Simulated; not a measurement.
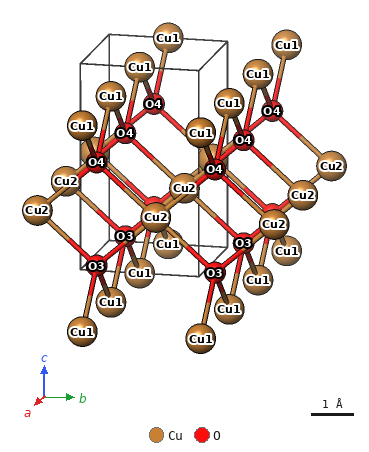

This is the input geometry for a relaxation of a crystal of CuO (set up in Cccm). A ball-and-stick model of the cell of the calculation, repeated 3 × 2 × 1 with one cell outlined, seen slightly off an axis.

Case: relaxed again under DFT PBEsol, scalar-relativistic, plane waves, PAW.

Theory: DFT PBEsol, scalar-relativistic, plane waves, PAW.

The input:
```yaml
crystal:
  lattice:
    - [2.082149689, -2.087942439, 0.0]
    - [2.082149689, 2.087942439, 0.0]
    - [0.0, 0.0, 5.1512621043]
  atoms:
    - { symbol: Cu, position: [0.0, 0.5, 0.0] }
    - { symbol: Cu, position: [0.5, 0.0, 0.5] }
    - { symbol: O, position: [0.5, 0.5, 0.25] }
    - { symbol: O, position: [0.5, 0.5, 0.75] }
basis:
  ecutwfc: 420
kpoints:
  mp_grid: { grid: [14, 14, 8] }
hamiltonian:
  xc: pbesol
scf:
  occupations: { method: gaussian, width: 0.1 }
output:
  forces: true
  stress: true
  eigenvalues: true
relax:
  adjacent_minimum: "off"
  f_tol: 0.005
  max_steps: 50
  cell: { stress_tol: 0.05 }
```

Command:
```bash
dft run input.yaml --threads 1 --pin off --max-ram 2560MiB --backend cpu --events-out ev --progress --plain --runs-dir out
```

> Predict the outcome.

The atoms keep their places relative to the cell (all moves are under 0.005 Å). The volume changes by −4.8 %, with a = b 2.949 → 2.894 Å (−1.8 %), c 5.151 → 5.092 Å (−1.1 %), γ 90.2° → 90.0°. Near-neighbour distances that change, for instance: Cu1–O3 1.958 → 1.927 Å. Within 0.06 Å the space group is P4_2/mmc at the start and P4_2/mmc at the end; at a tighter tolerance it can be lower. Over 5 accepted moves (7 points after the start) the energy falls by 49.7 meV per cell of the calculation. All forces vanish by symmetry, so only the cell relaxes. The pressure goes from −7.30 to −0.01 GPa. The SCF was repeated twice at an unchanged geometry on a basis and grid sized afresh for the cell, which shifted the energy by 7.0 meV per cell of the calculation at most. Cost: 2.8 min on 1 thread of Arm Neoverse V1 (shared host), peak memory 0.55 GiB.

Step by step:

```tsv
step	E − E(0), meV/atom	pressure, GPa	volume, Å³/atom	note
0	0.00	-7.30	11.197	
1	-10.10	-3.82	10.931	
2	-14.23	0.30	10.661	
3	-14.15	-0.01	10.682	
4	-14.16	0.00	10.682	
5	-12.40	-0.27	10.682	same geometry, new basis
6	-12.50	0.00	10.664	
7	-12.42	-0.01	10.664	same geometry, new basis
```

After the run, drawn alike:

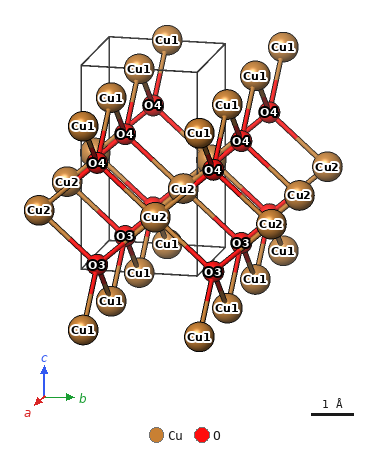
